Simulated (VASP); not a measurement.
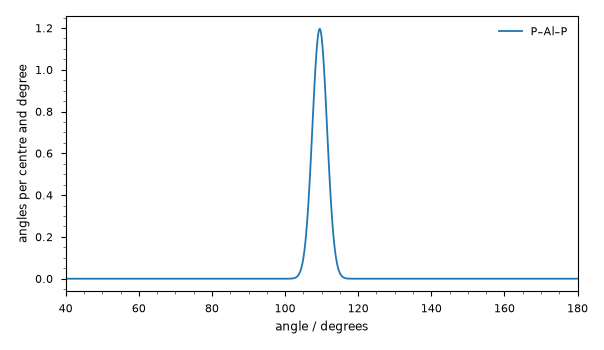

Bond-angle distributions computed from the structure of AlP; each angle is a Gaussian of σ = 2.0°. Bonds counted: Al–P up to 2.78 Å. Basis of the simulation: the end point of a relaxation with VASP Kohn-Sham DFT of a periodic cell, HSE06, VASP PAW PBE potentials, recommended in VASP 6.6.1.

### Where do the angles cluster?

P–Al–P: 109° (6 per centre)

### What coordination geometry do the angles point to, counting the bonds named above alone?

Al has 4 P neighbours in a tetrahedral arrangement.

The structure has space group F-43m (No. 216); other forms of this composition would give other results.

The HSE06 cell relaxation behind this (2 atoms in its input) took 2.7 min (wall time) on 4 MPI ranks of Intel Xeon Platinum 8488C (Sapphire Rapids). Launch command: `mpirun -np 4 vasp_std > vasp.out`. The host was shared with other jobs.
